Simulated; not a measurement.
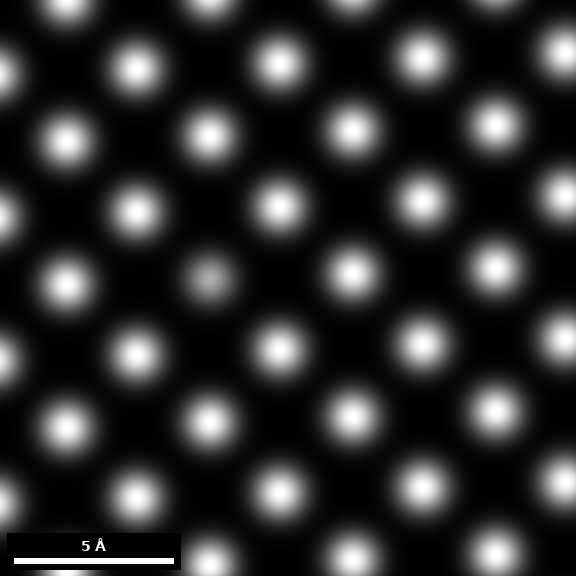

Dark-field STEM-like image of Bi (C2/m, No. 12) along [001]. Simulated incoherent Z contrast: every atom adds Z^1.7 spread by a probe of 1.30 Å full width; channelling and multiple scattering are left out.

The sample is 3 repeats (10.1 Å) thick. One point defect was put into the perfect crystal, without relaxing the atoms around it. Brightness is counted from the darkest point of the image. Host structure: the geometry relaxed with DFT PBE, scalar-relativistic, plane waves, PAW.

**Where is the defect (in Å from the left and the top edge), and what does its contrast suggest?**

At about 7 Å from the left and 9 Å from the top. The column is dimmer, which points to a vacancy or a lighter atom. The column holds 3 atoms (Bi) through the sample, and one Bi atom is missing, so its peak drops to about 65 % of that of its equals.

Time and hardware: the PBE cell relaxation behind this (2 atoms in its input) took 4.5 min of wall time on one thread (processor not recorded). The program was a development build.
